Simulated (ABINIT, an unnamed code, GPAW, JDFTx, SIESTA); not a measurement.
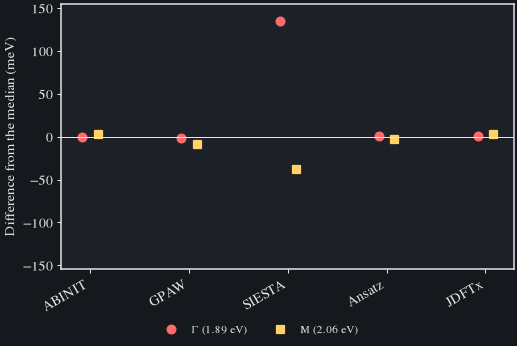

Lowest conduction level at each named k point, counted from the valence-band top at Γ, for WS2, space group P1 (No. 1), 6 atoms in the cell, atoms moved at random, drawn with an rms of 0.05 Å; a = 3.18 Å, b = 3.18 Å, c = 12.50 Å, α = 90.00°, β = 90.00°, γ = 120.00°. Five programs ran PBEsol (no spin polarisation, no spin-orbit coupling) on the same cell and 10×10×3 k mesh. The plot shows each result less the median of the plane-wave runs, which the legend gives. In reduced coordinates of the cell that was run, M is (0.5, 0, 0). The smallest gap over all k points computed is less than these values: 1.06 eV in the unnamed code, from the valence top at Γ to the conduction bottom at (0.4, −0.2, 0) in reduced coordinates.

Q: How well do the programs agree?

A: The plane-wave programs (unnamed code, ABINIT, GPAW and JDFTx) agree within 13 meV at these points; some share their pseudopotentials, which pulls the median their way. SIESTA departs by up to +134 meV (at Γ).

| program | kind | valence electrons | Γ (eV) | M (eV) |
| --- | --- | --- | --- | --- |
| ABINIT | plane waves | 52 | 1.888 | 2.060 |
| GPAW | plane waves | 52 | 1.887 | 2.048 |
| SIESTA | local basis | 52 | 2.023 | 2.019 |
| unnamed code | plane waves | 52 | 1.889 | 2.054 |
| JDFTx | plane waves | 52 | 1.889 | 2.060 |

Settings. PseudoDojo NC SR PBEsol v0.4.1 standard, 1007 eV cutoff, Fermi-Dirac smearing of 0.05 eV (ABINIT 10.8.3 (patched build)). PAW data sets generated in the run's folder for this functional, 600 eV cutoff, Fermi-Dirac smearing of 0.05 eV (GPAW 26.7.0). PseudoDojo 0.4 standard (PBEsol files), Fermi-Dirac smearing of 0.05 eV (SIESTA 5.4.2). Unnamed-code PAW, 420 eV cutoff, Fermi-Dirac smearing of 0.05 eV (unnamed code). PseudoDojo-SR-PBEsol-0.4.1-standard with smoothed tails, 1007 eV cutoff, Fermi-Dirac smearing of 0.05 eV (JDFTx 1.7.0 (patched build)).

Spin-orbit coupling is left out, which matters for W. LDA, GGA and most meta-GGA functionals understate gaps. The unnamed code: the PAW data sets were made with another functional. SIESTA: the basis of atomic orbitals isn't converged, which shifts gaps and empty levels.

Wall-clock times with 6 atoms in the input: PBEsol single point in the unnamed code, 25 s on one thread. The hosts were shared, and the unnamed code was a development build.
